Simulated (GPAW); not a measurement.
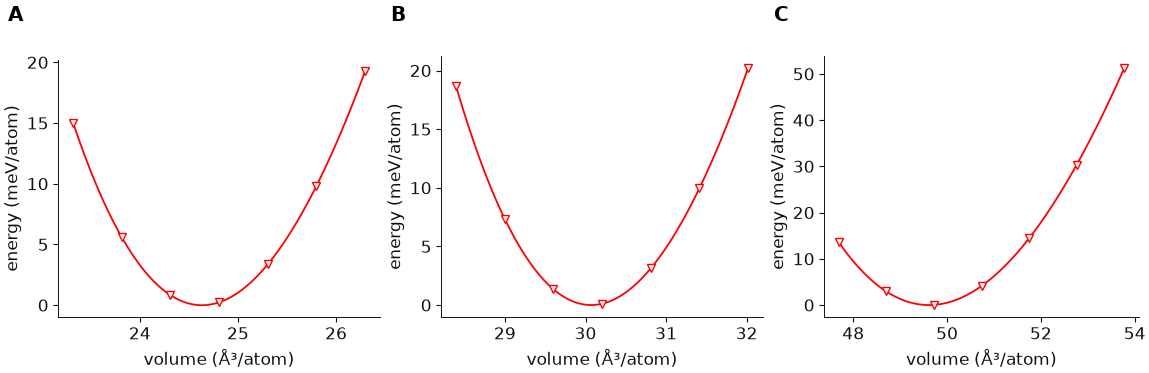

Each panel shows the energy against volume for one of these solids: CdS, F-43m (No. 216); MoS₂, P-6m2 (No. 187); Sb, R-3m (No. 166).

How it was computed, with GPAW 26.7.0: PAW DFT in plane waves, on a grid or in atomic orbitals, no spin polarisation; energies at scaled volumes of the given cell, shape and fractions fixed, counted from the fit's minimum, third-order Birch-Murnaghan fit. Level: PBEsol.

### Which panel belongs to which solid?

A is CdS (energy from 0.23 meV/atom to 19.25 meV/atom, V0 24.63 Å³/atom, B0 62.1 GPa); B is Sb (energy from 0.11 meV/atom to 20.23 meV/atom, V0 30.07 Å³/atom, B0 57.6 GPa); C is MoS₂ (energy from 0.04 meV/atom to 51.31 meV/atom, V0 49.62 Å³/atom, B0 54.4 GPa).

For MoS₂, limits of the calculation: the atomic fractions, and in a volume scan the shape, are frozen while scaling, which makes layered, chain and framework solids too stiff.

For Sb, limits of the calculation: the atomic fractions, and in a volume scan the shape, are frozen while scaling, which makes layered, chain and framework solids too stiff.

Cost: 3 timed runs behind this (PBEsol equation of state; inputs of 2 to 3 atoms) took 1.8 to 7.3 min of wall time each, on 1 to 4 threads or MPI ranks of Arm Neoverse V1 or Intel Xeon Platinum 8259CL (Skylake/Cascade Lake). The hosts were shared, so the times are rough.
